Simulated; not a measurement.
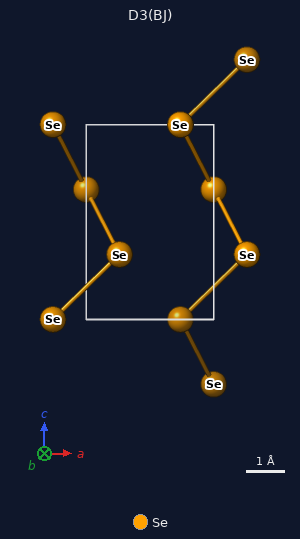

Solid Se (set up in P3_121), relaxed (cell and atoms) with several dispersion corrections. The picture shows the result with D3(BJ). A ball-and-stick model of the cell of the calculation, seen along the b axis.

Computed with an electronic-structure code: PBEsol, built-in PAW. Set-up: plane-wave cutoff 420 eV; k-point mesh 7 × 7 × 6; occupations fermi-dirac; smearing width 0.05 eV; no spin polarisation; cell and atoms relaxed; force threshold 0.01 eV/Å.

```csv
dispersion correction,volume (Å³/atom),a (Å),c (Å)
D3(BJ),22.390,3.884,5.142
D3(BJ)-ATM,22.569,3.900,5.139
none,?,?,?
D4,22.869,3.926,5.139
```

Question: Estimate the missing row from the others, and compare with the calculation.

Answer: With none the volume is the largest of the series, above D4 (22.869). The calculation gives 24.110 Å³/atom (a = 4.038 Å, c = 5.123 Å). In order of volume: D3(BJ) < D3(BJ)-ATM < D4 < none; the spread is 7.7 %.

Cost: 4 timed runs behind this (inputs of 3 atoms) needed 45 to 47 s of wall time each, on 2 threads of Arm Neoverse V1. The hosts were shared with other jobs. The program was a development build.
